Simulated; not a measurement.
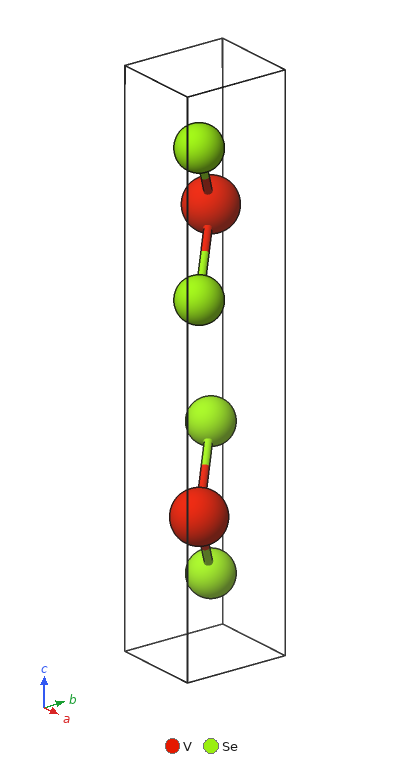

Shown here is a ball-and-stick view of the crystal, taken slightly off an axis. Atoms at the boundary of the conventional unit cell (the box) are drawn once for each face, edge or corner they touch.

Cell constants: a = 3.30 Å, b = 3.30 Å, c = 12.24 Å, α = 90.00°, β = 90.00°, γ = 120.00°.

> Count the atoms and give the formula.

VSe$_{2}$. The cell holds 2 V, 4 Se, counting shared atoms by their share.

> Determine the space group.

P6_3/mmc (No. 194), with V on 2d and Se on 4f.

> Which textbook structure type do you recognise?

2H molybdenite (MoS₂) type.

The structure comes from a structure listed in the Materials Project, with elements exchanged, so it need not be a known form of the compound. The geometry comes from a coarse first relaxation with DFT PBE+D3(BJ), scalar-relativistic, plane waves, PAW.

Time and hardware: the PBE+D3(BJ) cell relaxation behind this (6 atoms in its input) took 55 s of wall time on one thread of AMD EPYC 7R43 (Zen 3), with a peak memory of 0.57 GiB. The host was shared, and the program was a development build.
